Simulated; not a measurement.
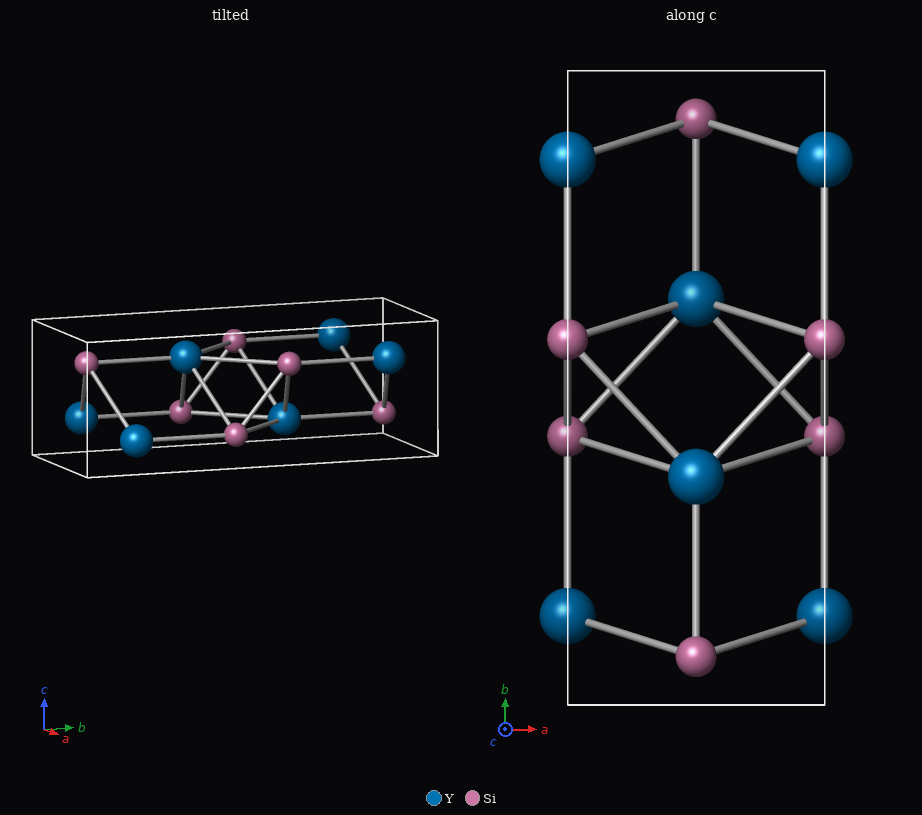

Crystal structure, ball-and-stick style, seen slightly off an axis and along the c axis. The parallelepiped is the conventional unit cell. Cell: a = 4.23 Å, b = 10.45 Å, c = 3.81 Å, α = 90.00°, β = 90.00°, γ = 90.00°.

The model was built from a structure listed in the Materials Project. Earlier steps of the study may have refined or changed the cell and positions. The program was used for an electronic-structure calculation on it.

Q: Describe the crystal.

A: The solid is YSi. It is base-centred orthorhombic, space group Cmcm (No. 63). In the cell are 4 Y, 4 Si, which makes 4 formula units. Around each Y lie seven Si at about 2.9 to 3.1 Å. Si is surrounded by seven Y and two Si (about 2.9 to 3.1 Å to Y, 2.5 Å to Si). The bonds build a three-dimensional framework.

Method: DFT PBEsol, scalar-relativistic, plane waves, PAW; an energy cutoff of 420 eV, k-points about 0.16 Å⁻¹ apart, Gaussian smearing of 0.1 eV, no spin polarisation.

Q: How large a gap does the method give, if there is one?

A: No gap: in this calculation bands cross the Fermi level.

Q: How are the electrons shared out in a Bader analysis?

A: Y +1.35 e; Si -1.35 e.

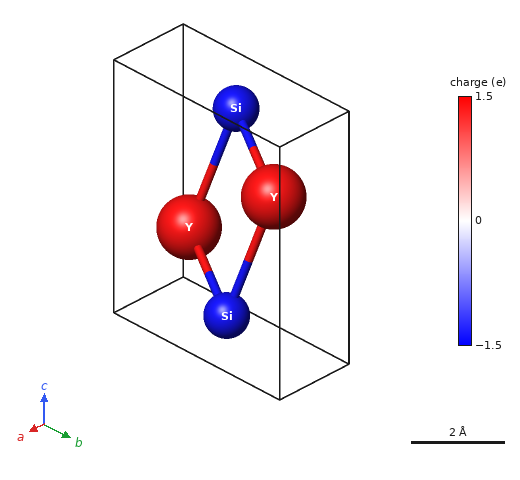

The atoms coloured by those charges. The run's cell of 4 atoms is drawn in a reduced setting, so axes and origin can differ from the first picture.

Q: Is the structure relaxed at this level of theory?

A: Yes. All forces vanish to within 0.01 eV/Å. The pressure is 0.0 GPa, close to zero.

Time and hardware: a run of the PBEsol single point behind this (4 atoms in its input) took 4.5 min of wall time on one thread of Intel Xeon at 2.5 GHz (Skylake/Cascade Lake), with a peak memory of 0.98 GiB. The command was `dft run input.yaml --threads 1 --pin off --max-ram 2560MiB --backend cpu --events-out ev --progress --plain --runs-dir out`. The host was shared, and the program was a development build.
